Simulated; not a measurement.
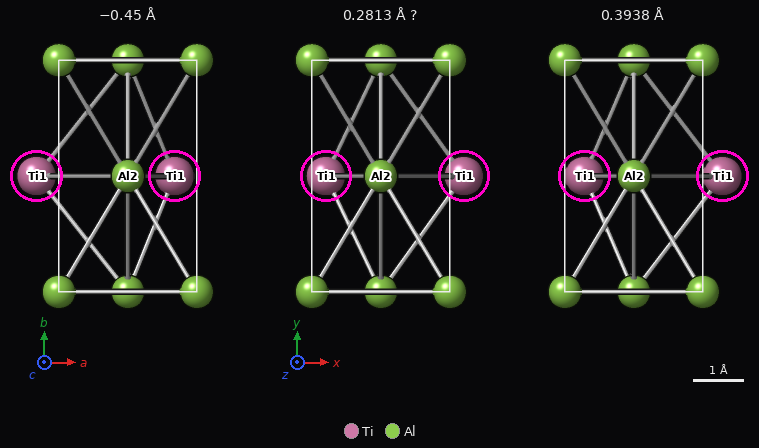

A scan of a crystal of TiAl3 (Pmm2): the Ti atom (one in each cell of 4 atoms) is moved along Cartesian [1 0 0], all else fixed. The picture is a ball-and-stick view of the cell of the calculation, seen along the c axis. The ringed atoms are those of the scanned coordinate.

All numbers below come from DFT PBEsol, scalar-relativistic, plane waves, PAW. Settings: plane-wave cutoff 420 eV; k-point mesh 18 × 10 × 10; occupations gaussian; smearing width 0.15 eV; no spin polarisation. Energies (free energies at the smearing named) are counted from the relaxed crystal.

```csv
displacement (Å),E − E(ref) (meV/cell)
−0.4500,447
−0.2250,118
0.0000,0
0.1125,30
0.1688,67
0.2813,?
0.3375,259
0.3938,348
```

One row is withheld. What is its energy?

A straight line between the two neighbours gives 195 meV/cell. A cubic through the four nearest rows (0.1125, 0.1688, 0.3375, 0.3938) gives, with Lagrange weights, (−0.1996)(30) + (0.4994)(67) + (0.9997)(259) + (−0.2995)(348) = 182 meV/cell. The calculation gives 182 meV/cell, so the cubic is right to the digits shown and the straight line 13 meV/cell too high, as the curve bends upwards here.

The whole profile:

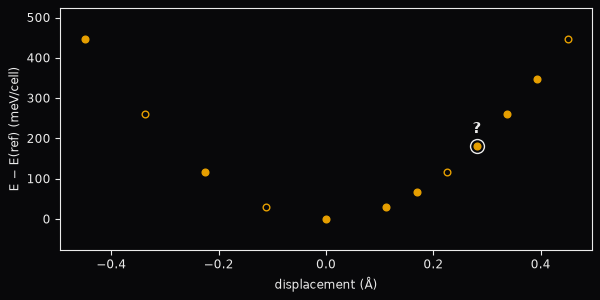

Run times: 8 of the runs behind this (PBEsol single point; inputs of 4 atoms) needed 28 to 47 s of wall time each (median 42 s), on one thread of Intel Xeon Platinum 8488C (Sapphire Rapids). Launch command: `dft run input.yaml --threads 1 --pin off --max-ram 2560MiB --backend cpu --events-out ev --progress --plain --runs-dir out`. The hosts were shared, and the program was a development build.
